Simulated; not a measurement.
# ZrO2: the cost of one run

Method: DFT PBE, scalar-relativistic, plane waves, PAW.

The COD entry's cell or inner coordinates are ideal or old and differ from later refinements, so a difference from it is no clean test against experiment.

1 further run of the same task is left out (set aside as unsound or not needed).

## (1) The system as given

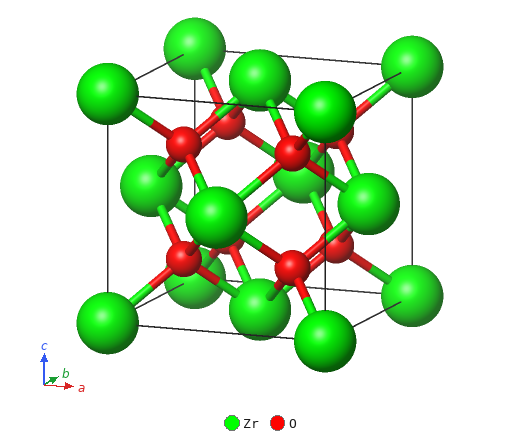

The starting structure, seen slightly off an axis (zirconium green, oxygen red). Atoms on the faces are drawn again on the opposite ones. The cell drawn here is the conventional one.

Structure file:

```xyz
3
Lattice="0.0000 2.5350 2.5350 2.5350 0.0000 2.5350 2.5350 2.5350 0.0000" Properties=species:S:1:pos:R:3 pbc="T T T"
Zr    0.0000    0.0000    0.0000
O     1.2675    1.2675    1.2675
O     3.8025    3.8025    3.8025
```

No relaxation comes first: the listed cell is the starting point.

## (2) Zero of energy

The reference gives a free energy of -5323.8017 eV, pressure 6.76 GPa, largest force 0.000 eV/Å and gap on the mesh 3.39 eV. It was computed beforehand with the settings of the runs below.

## (3) Next: a two-dimensional strain map

The cell is strained by p along both x and y and by q along z, with fractional coordinates fixed.

## (4) Point p = -0.030, q = -0.030

Contents of input.yaml:

```yaml
crystal:
  lattice:
    - [0.0, 2.45895, 2.45895]
    - [2.45895, 0.0, 2.45895]
    - [2.45895, 2.45895, 0.0]
  atoms:
    - { symbol: Zr, position: [0.0, 0.0, 0.0] }
    - { symbol: O, position: [0.25, 0.25, 0.25] }
    - { symbol: O, position: [0.75, 0.75, 0.75] }
basis:
  ecutwfc: 420
kpoints:
  mp_grid: { grid: [8, 8, 8] }
hamiltonian:
  xc: pbe
scf:
  occupations: { method: gaussian, width: 0.05 }
output:
  forces: true
  stress: true
  eigenvalues: true
```

Run with:

```console
$ dft run input.yaml --threads 1 --pin off --max-ram 2560MiB --backend cpu --events-out ev --progress --plain --runs-dir out
```

Q: Estimate wall time and peak memory on 1 thread of Intel Xeon at 2.70GHz, shared host.

About 1.7 s, with a peak of 0.31 GiB.
